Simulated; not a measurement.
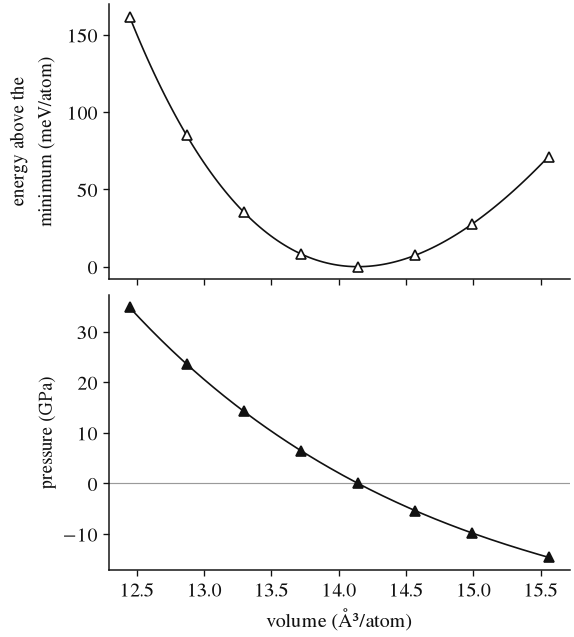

The plot gives the computed energy above the minimum and pressure against volume for ZnPt, space group P4/mmm (No. 123).

Starting cell:
```
CELL_PARAMETERS angstrom
2.85479 0.00000 0.00000
0.00000 2.85479 0.00000
0.00000 0.00000 3.47107
ATOMIC_POSITIONS crystal
Zn 0.50000 0.50000 0.50000
Pt 0.00000 0.00000 0.00000
```

Computed with an electronic-structure code: third-order Birch-Murnaghan fit to density functional energies at scaled volumes of the given relaxed cell, shape and atoms relaxed at each volume (as far as symmetry leaves them free); energies count from the fitted minimum; plane waves with PAW datasets, Γ-centred k mesh. Level: r2SCAN, no spin polarisation.

- wave cutoff: 500 eV
- k mesh: 14×14×12
- occupations: Gaussian
- smearing width: 0.1 eV

Q: How stiff is the solid, and where is its volume at rest?

A: A third-order Birch–Murnaghan fit gives V0 = 14.14 Å³/atom, B0 = 196 GPa and B′ = 5.2.

Q: What does the pressure do across the range?

A: It falls from 34.76 GPa at volume 12.447 Å³/atom to −14.61 GPa at 15.559 Å³/atom, and changes sign near 14.14 Å³/atom.

Q: Is there a gap?

A: No, the levels on the k mesh show a metal at every point.

Wall times with 2 atoms in the input, where recorded: r2SCAN fixed-volume relaxation (7 runs), 64 to 87 s each; r2SCAN cell relaxation, 2.1 min. They ran on one thread of Arm Neoverse V1. The times give a sense of scale, and aren't a controlled comparison. The hosts were shared, so the times are rough. The program was a development build.
